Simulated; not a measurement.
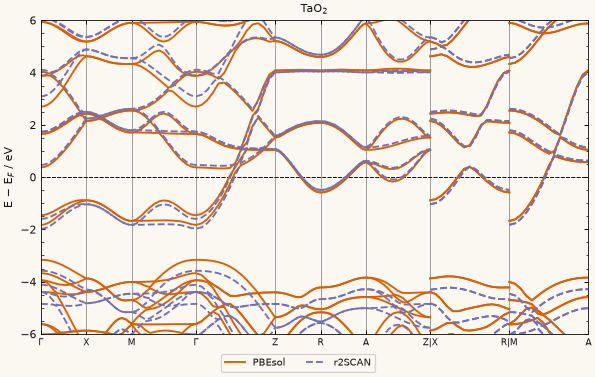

Band structures of TaO₂, space group P4_2/mnm, 6 atoms in the cell (a = 5.007 Å, c = 2.876 Å (tetragonal axes)), by two methods on the same cell. Each is counted from its own Fermi level.

### What changes from one method to the other?

Both give a metal. Levels within 1 eV of the Fermi level in either run differ by 0.09 eV on average and by 0.16 eV at most (between Γ and X). Filled levels 1 to 5 eV under it lie 0.39 eV deeper on average in r2SCAN than in PBEsol.

Settings. PBEsol: built-in PAW, no spin polarisation, no spin-orbit coupling, 6×6×9 k mesh, 420 eV cutoff, Fermi-Dirac smearing of 0.05 eV. r2SCAN: built-in PAW, no spin polarisation, no spin-orbit coupling, 6×6×9 k mesh, 500 eV cutoff, Fermi-Dirac smearing of 0.05 eV.

Bands are joined in order of energy. The cell is at −8 GPa in PBEsol and −7 GPa in r2SCAN. Spin-orbit coupling is left out, which matters for Ta. The PAW data sets were made with another functional. The k mesh is thin for a metal, so its Fermi level is uncertain. The cell comes from a database of computed structures, and whether it is the stable form of this composition wasn't checked.

Wall-clock times with 6 atoms in the input: PBEsol band structure, 11 s on 2 threads of Arm Neoverse V1; r2SCAN band structure, 36 s on 2 threads of Arm Neoverse N1. This isn't a like-for-like benchmark. The hosts were shared, and the program was a development build.
